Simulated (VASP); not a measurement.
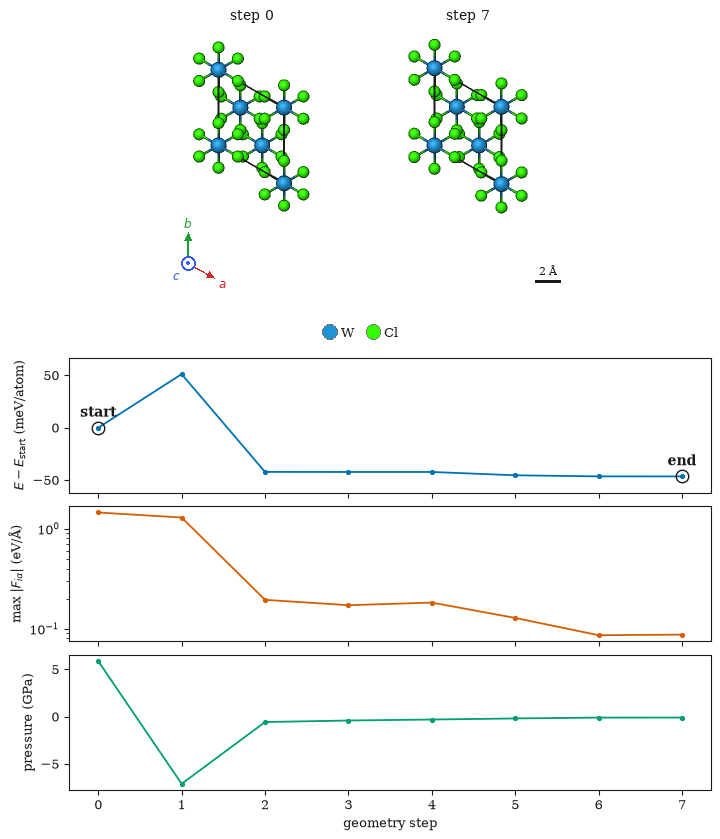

First and last geometry of a relaxation of crystalline WCl6 (set up in R-3), with the history of the run. A ball-and-stick model of the conventional cell (3 times the calculation's cell), seen along the c axis. Lengths and directions refer to the drawn axes.

The run lets cell and atoms move.

Method: Kohn-Sham DFT of a periodic cell, rev-vdW-DF2, VASP PAW PBE potentials, recommended (VASP).

Input file:
```
PREC = Accurate
ENCUT = 600
EDIFF = 1E-6
ISMEAR = -1
SIGMA = 0.05
LREAL = F
LASPH = T
NELM = 80
ALGO = Fast
ISIF = 3
LWAVE = F
LCHARG = F
GGA = MK
LUSE_VDW = T
AGGAC = 0.0
PARAM1 = 0.1234
PARAM2 = 0.711357
ZAB_VDW = -1.8867
IBRION = 2
NSW = 60
EDIFFG = -0.005
```

Run as
```bash
cat potpaw_PBE.64/W_sv/POTCAR potpaw_PBE.64/Cl/POTCAR > POTCAR
mpirun -np 1 vasp_std > vasp.out
```

Q: Read the history and describe the run.

A: The run was cut off at its time limit before it had confirmed the relaxation, so the last structure need not be the relaxed one. The largest moves relative to the cell, 0.044 Å, are those of Cl atoms. W stays in place. Cell: a = b 6.088 → 6.220 Å (+2.2 %), c 16.680 → 16.595 Å (−0.5 %). Volume +3.8 %. Near-neighbour distances that change, for instance: Cl–W 2.237 → 2.300 Å. The space group stays R-3 (No. 148). Over 7 geometry steps the energy falls by 46.4 meV per atom. Largest force component: 1.5 eV/Å at the start, 0.087 eV/Å at the end. Pressure: 5.88 GPa at the start and −0.09 GPa at the end. At step 1 the optimiser overshot: the energy rose above the start, and later steps came back. It ran on 1 thread of Intel(R) Xeon(R) 6975P-C (Granite Rapids), on a shared host.

| step | E − E(0), meV/atom | largest force component, eV/Å | pressure, GPa | volume, Å³/atom |
| --- | --- | --- | --- | --- |
| 0 | 0.00 | 1.4544 | 5.88 | 25.495 |
| 1 | 51.21 | 1.2959 | -7.10 | 29.104 |
| 2 | -42.17 | 0.1946 | -0.57 | 26.821 |
| 3 | -42.23 | 0.1720 | -0.40 | 26.776 |
| 4 | -42.23 | 0.1825 | -0.30 | 26.750 |
| 5 | -45.40 | 0.1282 | -0.19 | 26.612 |
| 6 | -46.42 | 0.0861 | -0.10 | 26.493 |
| 7 | -46.44 | 0.0873 | -0.09 | 26.476 |

The rev-vdW-DF2 cell relaxation behind this (7 atoms in its input) was stopped at its time limit after 42 min of wall time on one MPI rank of Intel Xeon 6975P-C (Granite Rapids). The machine was shared, so the time is rough.
